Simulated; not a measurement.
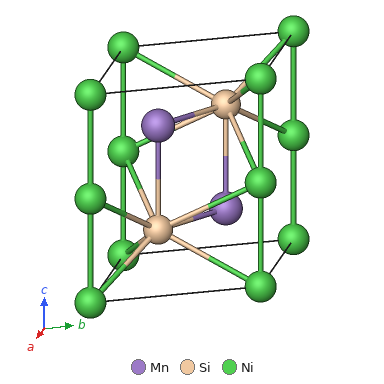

System: MnSiNi, space group P6_3/mmc (No. 194). The picture shows the cell.

Structure:
```xyz
6
Lattice="4.0564 0.0000 0.0000 -2.0282 3.5130 0.0000 0.0000 0.0000 4.8442" Properties=species:S:1:pos:R:3 pbc="T T T"
Mn    2.0282    1.1710    3.6332
Mn    0.0000    2.3420    1.2111
Si    0.0000    2.3420    3.6332
Si    2.0282    1.1710    1.2111
Ni    0.0000    0.0000    2.4221
Ni    0.0000    0.0000    0.0000
```

One of the inputs:
```
crystal:
  lattice:
    - [4.0564141852, 0.0, 0.0]
    - [-2.0282070926, 3.5129577327, 0.0]
    - [0.0, 0.0, 4.844219]
  atoms:
    - { symbol: Mn, position: [0.6666666667, 0.3333333333, 0.75], spin: 4.0 }
    - { symbol: Mn, position: [0.3333333333, 0.6666666667, 0.25], spin: 4.0 }
    - { symbol: Si, position: [0.3333333333, 0.6666666667, 0.75] }
    - { symbol: Si, position: [0.6666666667, 0.3333333333, 0.25] }
    - { symbol: Ni, position: [0.0, 0.0, 0.5] }
    - { symbol: Ni, position: [0.0, 0.0, 0.0] }
basis:
  ecutwfc: 420
kpoints:
  mp_grid: { grid: [12, 12, 8] }
hamiltonian:
  xc: pbe
scf:
  occupations: { method: gaussian, width: 0.1 }
  lower_state_search: "off"
output:
  forces: true
  stress: true
  eigenvalues: true
  populations: true
  write_density: true
  write_potential: true
  elf: true
  volumetric_format: npy
magnetization:
  spin_polarized: true
relax:
  adjacent_minimum: "off"
  f_tol: 0.01
  max_steps: 60
  cell: { stress_tol: 0.05 }
```

Launched with:
```bash
dft run input.yaml --threads 1 --pin off --max-ram 2560MiB --backend cpu --events-out ev --progress --plain --runs-dir out
```

Method: several magnetic starts of one crystal ranked with cell and atoms relaxed in each order, signs over the magnetic atoms (u up, d down); plane-wave DFT of a periodic cell. Level: PBE.

- cell charge: 0 e
- exact exchange fraction: 0
- potentials: PAW default
- wave cutoff: 420 eV
- k mesh: 12x12x8
- occupation rule: Gaussian
- occupation width: 0.1 eV

Key: 1 = non-magnetic; 2 = ferromagnetic; 3 = antiferromagnetic (signs ud).

What does the calculation give for the energy above the lowest of each magnetic start?

Among these starts the lowest is no. 2; the next, no. 3, is 29.7 meV/atom higher.

```csv
magnetic start,energy above the lowest (meV/atom),largest site moment (μB),final order
no. 1,49.7,0.000,non-magnetic
no. 2,0.0,1.964,ferromagnetic
no. 3,29.7,1.604,antiferromagnetic
```

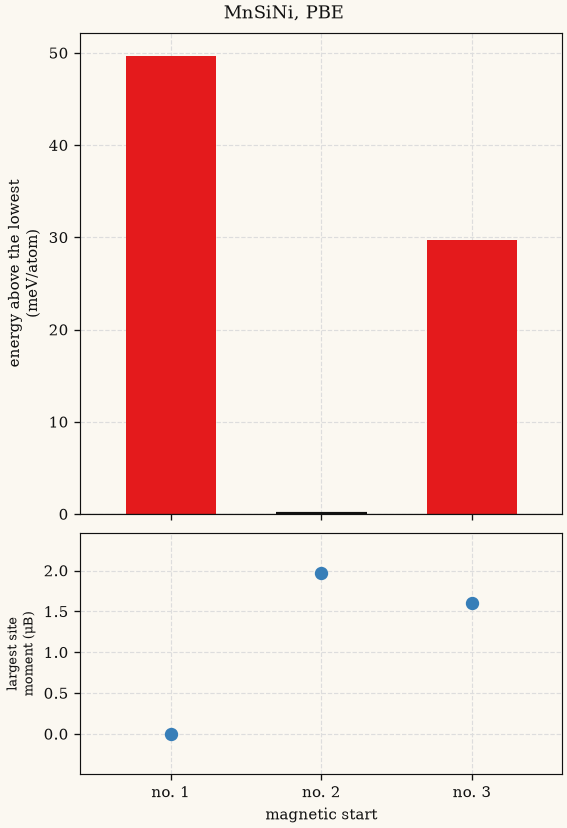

Cost: 3 timed runs behind this (PBE cell relaxation; inputs of 6 atoms) needed 65 s to 4.4 min of wall time each, on one thread of Intel Xeon at 2.8 GHz (Skylake/Cascade Lake). The hosts were shared, so the times are rough. The program was a development build.
